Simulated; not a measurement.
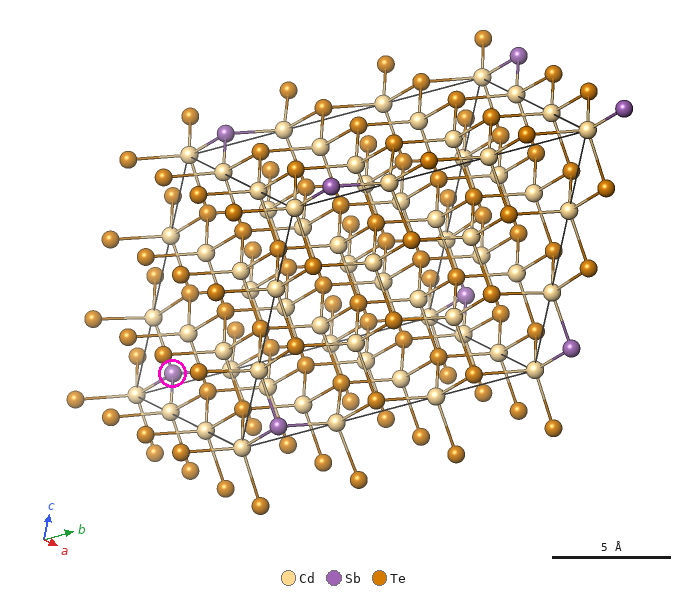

View slightly off an axis, drawn as a ball-and-stick model. Lines trace the edges of the simulation cell. Periodic images bonded to atoms of the box are shown as well.

The cell measures a = 13.322 Å, b = 13.322 Å, c = 13.322 Å, α = 60.00°, β = 60.00°, γ = 60.00°.

Bonds shown: Cd–Sb up to 3.32 Å, Cd–Te up to 3.43 Å (cut-off distances).

The composition is Cd₂₇SbTe₂₆.

> Identify the Bravais lattice.

Face-centred cubic.

> One atom is circled. What is it, and what surrounds it?

It is the only antimony atom in the cell, bonded to four Cd in a tetrahedral arrangement at about 2.6 Å.

> What does the coordination shell of Te look like?

Each Te has four Cd in a tetrahedral arrangement at about 2.7 Å.

> How do the bonded atoms link up through the crystal?

The bonds build a three-dimensional framework.

> What coordination do the elements have?

With the cut-offs used for the sticks, the coordination is Cd 4.

Starting structure: a structure as deposited in the Crystallography Open Database, repeated into a supercell with a point defect put in. The atoms were relaxed in a fixed cell with DFT, PBE, plane-wave PAW, scalar-relativistic, frozen cores.

At this level of theory the cell isn't at rest (compressed, at 8 GPa), so its distances can differ from those at equilibrium, the more so the softer the solid.

Cost: the run behind this (54 atoms in its input) took 2.9 min of wall time on 4 threads of Intel Xeon 6975P-C (Granite Rapids), with a peak memory of 6 GiB. Command: `dft run input.yaml --threads 4 --pin off --max-ram 8192MiB --backend cpu --events-out ev --progress --plain --runs-dir out`. The host was shared, and the program was a development build.
